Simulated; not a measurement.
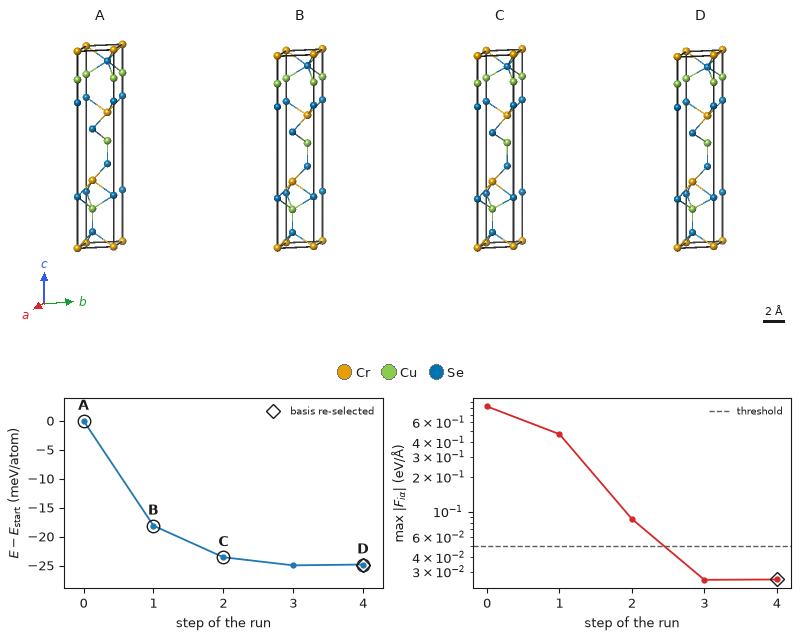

Frames of a relaxation of solid CrCuSe₂ (set up in R3m) (coarse preliminary run), marked on the history of the run. A ball-and-stick model of the conventional cell (3 times the calculation's cell), seen slightly off an axis. Lengths and directions refer to the drawn axes.

Theory: DFT PBEsol, scalar-relativistic, plane waves, PAW.

Input file:
```yaml
crystal:
  lattice:
    - [1.838, 1.0611697948, 6.4566666667]
    - [-1.838, 1.0611697948, 6.4566666667]
    - [0.0, -2.1223395895, 6.4566666667]
  atoms:
    - { symbol: Cr, position: [0.0, 0.0, 0.0], spin: 3.08 }
    - { symbol: Cu, position: [0.144, 0.144, 0.144] }
    - { symbol: Se, position: [0.261, 0.261, 0.261] }
    - { symbol: Se, position: [0.739, 0.739, 0.739] }
basis:
  ecutwfc: 420
kpoints:
  mp_grid: { grid: [6, 6, 6] }
hamiltonian:
  xc: pbesol
scf:
  occupations: { method: gaussian, width: 0.1 }
output:
  forces: true
  stress: true
  eigenvalues: true
  populations: true
magnetization:
  spin_polarized: true
relax:
  adjacent_minimum: "off"
  f_tol: 0.05
  max_steps: 80
  cell: { stress_tol: 0.5 }
```

Command:
```bash
dft run input.yaml --threads 1 --pin off --max-ram 2560MiB --backend cpu --events-out ev --progress --plain --runs-dir out
```

### What happens along the run?

The energy falls by 24.8 meV per atom in 3 accepted moves (4 points after the start). Largest force component: 0.82 eV/Å at the start, 0.026 eV/Å at the end. Pressure: −2.67 GPa at the start and −0.10 GPa at the end. At 1 point the geometry stayed and the basis and grid were re-selected for the new cell (energy shift of 0.1 meV per atom at most each time). The largest move relative to the cell is that of Se4, 0.078 Å along −c. Largest moves by element: Se 0.078 Å, Cu 0.072 Å, Cr 0.044 Å. The drawn cell changes as follows: a = b 3.676 → 3.681 Å (+0.1 %), c 19.370 → 18.801 Å (−2.9 %); the volume changes by −2.7 %. Some distances before and after: Cr1–Cu2 2.789 → 2.679 Å, Cu2–Se4 2.536 → 2.440 Å, Cr1–Se3 2.543 → 2.480 Å, Cr1–Se4 2.543 → 2.591 Å. Bond angles that change, for instance: Se4–Cu2–Se4 92.9° → 98.0°, Cu2–Se4–Cu2 92.9° → 98.0°, Se3–Cr1–Se4 180.0° → 176.1°. The space group stays R3m (No. 160). Energy changes below include the shifts from bases selected anew. From step 0 to 1: Se3 moves most (0.05 Å), volume −2.5 %, energy −18.1 meV per atom. From step 1 to 2: Se4 moves most (0.07 Å), volume −1.6 %, energy −5.5 meV per atom. From step 2 to 4: volume +1.4 %, energy −1.3 meV per atom.

```
step  E − E(0), meV/atom  largest force component, eV/Å  pressure, GPa  volume, Å³/atom                      note
   0                0.00                         0.8240          -2.67           18.890                          
   1              -18.11                         0.4724          -0.06           18.422                          
   2              -23.56                         0.0861           1.02           18.123                          
   3              -24.96                         0.0254          -0.10           18.384                          
   4              -24.82                         0.0256          -0.10           18.384  same geometry, new basis
```

Time and hardware: a run of the PBEsol cell relaxation behind this (4 atoms in its input) took 3 min of wall time on one thread of AMD EPYC 7R43 (Zen 3), with a peak memory of 0.52 GiB. The host was shared with other jobs. The program was a development build.
